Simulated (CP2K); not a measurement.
**Single-point calculation, with input and output: AlP**

- system: AlP (F-43m, 2 atoms in the cell)
- method: with the settings of its input (CP2K 2026.2)

The structure derives from an entry of the Crystallography Open Database. Some settings of this run were made unusual or wrong on purpose. The geometry comes from this level: r2SCAN.

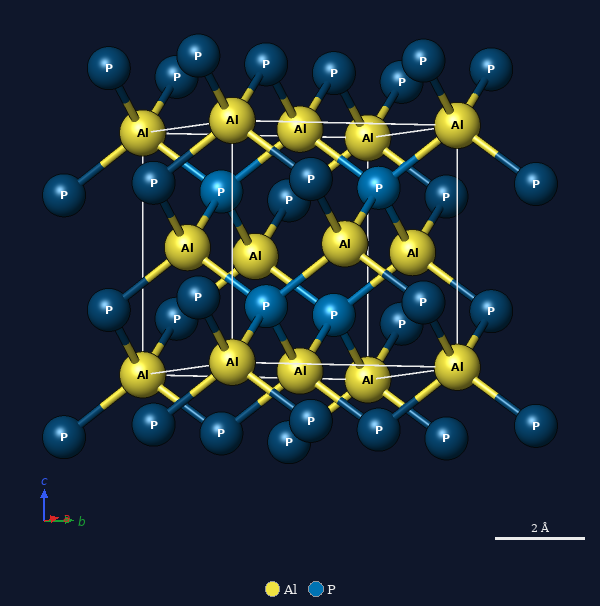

**Figure 1.** The structure as given in the input (ball-and-stick view of the cell 4 times as large as that of the calculation, set on its symmetry axes, seen at an oblique angle; neighbours outside the cell are drawn fainter). Near neighbours in the crystal (not all of them lie inside the picture): Al has 4 P at 2.37 Å; P has 4 Al at 2.37 Å.

**Outcome**

```json
{"quantity": "outcome", "value": "converged"}
{"quantity": "space group (tolerance 0.01 Å)", "value": "F-43m (216)"}
{"quantity": "electrons treated", "value": "8"}
{"quantity": "free energy", "value": "−223.7522 eV"}
{"quantity": "band gap", "value": "0.82 eV"}
{"quantity": "pressure", "value": "29.67 GPa"}
{"quantity": "largest force (length of the vector)", "value": "under 0.001 eV/Å"}
{"quantity": "hardware", "value": "2 threads of AMD EPYC (Zen 3), 24 GiB of memory available, shared host"}
{"quantity": "wall time", "value": "7.2 s (CPU time 13 s)"}
{"quantity": "peak memory", "value": "0.25 GiB"}
```

Some settings of this run were drawn to be unusual or wrong. It converged; results that depend on the unusual settings are not reference values.

**The input**
```
&GLOBAL
 PROJECT run
 RUN_TYPE ENERGY_FORCE
 PRINT_LEVEL LOW
&END GLOBAL
&FORCE_EVAL
 METHOD QS
 STRESS_TENSOR ANALYTICAL
 &DFT
  BASIS_SET_FILE_NAME BASIS_MOLOPT
  POTENTIAL_FILE_NAME GTH_POTENTIALS
  &QS
   EXTRAPOLATION USE_GUESS
  &END QS
  &MGRID
   CUTOFF 350
   REL_CUTOFF 50
  &END MGRID
  &XC
   &XC_FUNCTIONAL PBE
   &END XC_FUNCTIONAL
  &END XC
  &KPOINTS
   SCHEME MONKHORST-PACK 1 1 1
   SYMMETRY F
   FULL_GRID F
  &END KPOINTS
  &SCF
   ADDED_MOS 8
   EPS_SCF 1e-6
   MAX_SCF 80
   &DIAGONALIZATION
   &END DIAGONALIZATION
   &MIXING
    METHOD BROYDEN_MIXING
    ALPHA 0.3
   &END MIXING
   &SMEAR
    METHOD FERMI_DIRAC
    ELECTRONIC_TEMPERATURE [K] 232
   &END SMEAR
   &PRINT
    &ITERATION_INFO
    &END ITERATION_INFO
   &END PRINT
  &END SCF
  &PRINT
   &BAND_STRUCTURE
    FILE_NAME bands.bs
    ADDED_MOS 6
    &KPOINT_SET
     UNITS B_VECTOR
     SPECIAL_POINT 0.00000000 0.00000000 0.00000000
     NPOINTS 0
    &END KPOINT_SET
    &KPOINT_SET
     UNITS B_VECTOR
     SPECIAL_POINT -0.50000000 -0.50000000 0.00000000
     NPOINTS 0
    &END KPOINT_SET
    &KPOINT_SET
     UNITS B_VECTOR
     SPECIAL_POINT -0.37500000 -0.37500000 0.25000000
     NPOINTS 0
    &END KPOINT_SET
    &KPOINT_SET
     UNITS B_VECTOR
     SPECIAL_POINT -0.37500000 0.00000000 0.37500000
     NPOINTS 0
    &END KPOINT_SET
    &KPOINT_SET
     UNITS B_VECTOR
     SPECIAL_POINT 0.00000000 0.00000000 0.50000000
     NPOINTS 0
    &END KPOINT_SET
    &KPOINT_SET
     UNITS B_VECTOR
     SPECIAL_POINT -0.50000000 -0.25000000 0.25000000
     NPOINTS 0
    &END KPOINT_SET
    &KPOINT_SET
     UNITS B_VECTOR
     SPECIAL_POINT 0.00000000 0.50000000 0.50000000
     NPOINTS 0
    &END KPOINT_SET
   &END BAND_STRUCTURE
  &END PRINT
 &END DFT
 &SUBSYS
  &CELL
   A 3.87389976 0.00000000 0.00000000
   B 1.93694988 3.35489561 0.00000000
   C 1.93694988 1.11829854 3.16302591
  &END CELL
  &COORD
   SCALED
   Al -0.00000000 0.00000000 0.00000000
   P 0.25000000 0.25000000 0.25000000
  &END COORD
  &KIND Al
   BASIS_SET DZVP-MOLOPT-SR-GTH
   POTENTIAL GTH-PBE
  &END KIND
  &KIND P
   BASIS_SET DZVP-MOLOPT-SR-GTH
   POTENTIAL GTH-PBE
  &END KIND
 &END SUBSYS
 &PRINT
  &STRESS_TENSOR
  &END STRESS_TENSOR
  &FORCES
  &END FORCES
 &END PRINT
&END FORCE_EVAL
```

Launched with:
```bash
cp2k.psmp -i run.inp
```

**Output**
```
dqr0xy

 CP2K| version string:                                       CP2K version 2026.2
 CP2K|            td4 dftd4_v4_2 s_dftd3 mctc-lib tblite sirius libvori libbqb l
 CP2K|            libvdwxc hdf5 trexio greenx
 CP2K| Input file name                                                   run.inp

 GLOBAL| Force Environment number                                              1
 GLOBAL| Cholesky decomposition library                                ScaLAPACK
 GLOBAL| Direct generalized diagonalization requested                          F
 GLOBAL| Matrix multiplication library                                 ScaLAPACK

 GENERATE|  Preliminary Number of Bonds generated:                             0
 GENERATE|  Achieved consistency in connectivity generation.

 *******************************************************************************
 *******************************************************************************
 **                                                                           **
 **     #####                         ##              ##                      **
 **    ##   ##            ##          ##              ##                      **
 **   ##     ##                       ##            ######                    **
 **   ##     ##  ##   ##  ##   #####  ##  ##   ####   ##    #####    #####    **
 **   ##     ##  ##   ##  ##  ##      ## ##   ##      ##   ##   ##  ##   ##   **
 **   ##  ## ##  ##   ##  ##  ##      ####     ###    ##   ######   ######    **
 **    ##  ###   ##   ##  ##  ##      ## ##      ##   ##   ##       ##        **
 **     #######   #####   ##   #####  ##  ##  ####    ##    #####   ##        **
 **           ##                                                    ##        **
 **                                                                           **
 **                                                ... make the atoms dance   **
 **                                                                           **
 **                      J. Chem. Phys. 152, 194103 (2020)                    **
 **                                                                           **
 *******************************************************************************

 TOTAL NUMBERS AND MAXIMUM NUMBERS

  Total number of            - Atomic kinds:                                   2
                             - Atoms:                                          2
                             - Shell sets:                                     2
                             - Shells:                                        10
                             - Primitive Cartesian functions:                  8
                             - Cartesian basis functions:                     28
                             - Spherical basis functions:                     26

  Maximum angular momentum of- Orbital basis functions:                        2
                             - Local part of the GTH pseudopotential:          0
                             - Non-local part of the GTH pseudopotential:      2

 SCF PARAMETERS         Density guess:                                    ATOMIC
                        --------------------------------------------------------
                        max_scf:                                              80
                        max_scf_history:                                       0
                        max_diis:                                              4
                        --------------------------------------------------------
                        eps_scf:                                        1.00E-06
                        eps_scf_history:                                0.00E+00
                        eps_diis:                                       1.00E-01
                        eps_eigval:                                     1.00E-05
                        --------------------------------------------------------
                        level_shift [a.u.]:                             0.000000
                        added MOs                                         8    0
                        --------------------------------------------------------
                        Mixing method:                            BROYDEN_MIXING
                                                charge density mixing in g-space
                        --------------------------------------------------------
                        Smear method:                                FERMI_DIRAC
                        Electronic temperature [K]:                        232.0
                        Electronic temperature [a.u.]:                  7.35E-04
                        Accuracy threshold:                             1.00E-10
                        --------------------------------------------------------
                        No outer SCF

 Extrapolation method: initial_guess

 Number of electrons:                                                          8
 Number of occupied orbitals:                                                  4
 Number of molecular orbitals:                                                12

 Number of orbital functions:                                                 26
 Number of independent orbital functions:                                     26

 SCF WAVEFUNCTION OPTIMIZATION

  ------------------------------------------------------------------------------
     1 NoMix/Diag. 0.30E+00    0.3     1.80424094        -8.7907981186 -8.79E+00
     2 Broy./Diag. 0.30E+00    0.4     0.21306523        -7.5986014940  1.19E+00
     3 Broy./Diag. 0.30E+00    0.4     0.20424410        -8.0244242129 -4.26E-01
     4 Broy./Diag. 0.30E+00    0.4     0.04476237        -8.2171530969 -1.93E-01
     5 Broy./Diag. 0.30E+00    0.4     0.01141336        -8.2171656455 -1.25E-05
     6 Broy./Diag. 0.30E+00    0.4     0.00447796        -8.2230538777 -5.89E-03
     7 Broy./Diag. 0.30E+00    0.4     0.00131960        -8.2240948899 -1.04E-03
     8 Broy./Diag. 0.30E+00    0.4     0.00005542        -8.2227645973  1.33E-03
     9 Broy./Diag. 0.30E+00    0.4     0.00004301        -8.2227274327  3.72E-05
    10 Broy./Diag. 0.30E+00    0.4     0.00000210        -8.2227303073 -2.87E-06
    11 Broy./Diag. 0.30E+00    0.4     0.00000132        -8.2227427026 -1.24E-05
    12 Broy./Diag. 0.30E+00    0.4     0.00000004        -8.2227431041 -4.02E-07

  *** SCF run converged in    12 steps ***

  Electronic density on regular grids:         -7.9999999999        0.0000000001
  Core density on regular grids:                7.9999999985       -0.0000000015
  Total charge density on r-space grids:       -0.0000000015
  Total charge density g-space grids:          -0.0000000015

  Overlap energy of the core charge distribution:               0.00000000000791
  Self energy of the core charge distribution:                -22.04275582233095
  Core Hamiltonian energy:                                      5.51651665063973
  Hartree energy:                                              10.96395603891678
  Exchange-correlation energy:                                 -2.66045997133467
  Electronic entropic energy:                                  -0.00000000000000
  Fermi energy:                                                 0.27215648172288

  Total energy:                                                -8.22274310410119
  Total energy (extrapolated to T->0):                         -8.22274310410119

 KPOINTS| Band Structure Calculation
 KPOINTS| Number of k-point sets                                               7
 KPOINTS| Number of added MOs/bands                                            6
 KPOINTS| Number of k-points in set    1                                       1
 KPOINTS| In units of b-vector [2pi/Bohr]
 KPOINTS| Special point     1 not specifi     0.000000     0.000000     0.000000
 KPOINTS| Time for k-point line                                            0.004
 KPOINTS| Number of k-points in set    2                                       1
 KPOINTS| In units of b-vector [2pi/Bohr]
 KPOINTS| Special point     1 not specifi    -0.500000    -0.500000     0.000000
 KPOINTS| Time for k-point line                                            0.003
 KPOINTS| Number of k-points in set    3                                       1
 KPOINTS| In units of b-vector [2pi/Bohr]
 KPOINTS| Special point     1 not specifi    -0.375000    -0.375000     0.250000
 KPOINTS| Time for k-point line                                            0.003
 KPOINTS| Number of k-points in set    4                                       1
 KPOINTS| In units of b-vector [2pi/Bohr]
 KPOINTS| Special point     1 not specifi    -0.375000     0.000000     0.375000
 KPOINTS| Time for k-point line                                            0.003
 KPOINTS| Number of k-points in set    5                                       1
 KPOINTS| In units of b-vector [2pi/Bohr]
 KPOINTS| Special point     1 not specifi     0.000000     0.000000     0.500000
 KPOINTS| Time for k-point line                                            0.003
 KPOINTS| Number of k-points in set    6                                       1
 KPOINTS| In units of b-vector [2pi/Bohr]
 KPOINTS| Special point     1 not specifi    -0.500000    -0.250000     0.250000
 KPOINTS| Time for k-point line                                            0.003
 KPOINTS| Number of k-points in set    7                                       1
 KPOINTS| In units of b-vector [2pi/Bohr]
 KPOINTS| Special point     1 not specifi     0.000000     0.500000     0.500000
 KPOINTS| Time for k-point line                                            0.002

 ENERGY| Total FORCE_EVAL ( QS ) energy [hartree]             -8.222743243873147

 FORCES| Atomic forces [hartree/bohr]
 FORCES|   Atom     x               y               z               |f|
 FORCES|      1  4.34155353E-11  2.31793021E-07 -1.84445894E-07   2.96223386E-07
 FORCES|      2 -4.84330379E-10 -2.32046099E-07  1.84281494E-07   2.96319583E-07
 FORCES| Sum    -4.40914843E-10 -2.53077688E-10 -1.64400264E-10
 FORCES| Total atomic force                                       5.34304840E-10

 STRESS| Analytical stress tensor [bar]
 STRESS|                        x                   y                   z
 STRESS|      x        2.96711992767E+05   4.19548224845E-03   2.96667018795E-03
 STRESS|      y        4.19548224845E-03   2.96715338924E+05   2.04782072248E+00
 STRESS|      z        2.96667018795E-03   2.04782072248E+00   2.96715048277E+05
 STRESS| 1/3 Trace                                             2.96714126656E+05
 STRESS| Determinant                                           2.61224959847E+16

 STRESS| Eigenvectors and eigenvalues of the analytical stress tensor [bar]
 STRESS|                        1                   2                   3
 STRESS| Eigenvalues   2.96711992762E+05   2.96713140630E+05   2.96717246576E+05
 STRESS|      x           0.999999350180     -0.000600239323      0.000969201623
 STRESS|      y          -0.001118306070     -0.681619781433      0.731705694218
 STRESS|      z          -0.000221428468      0.731706302605      0.681620009754
```
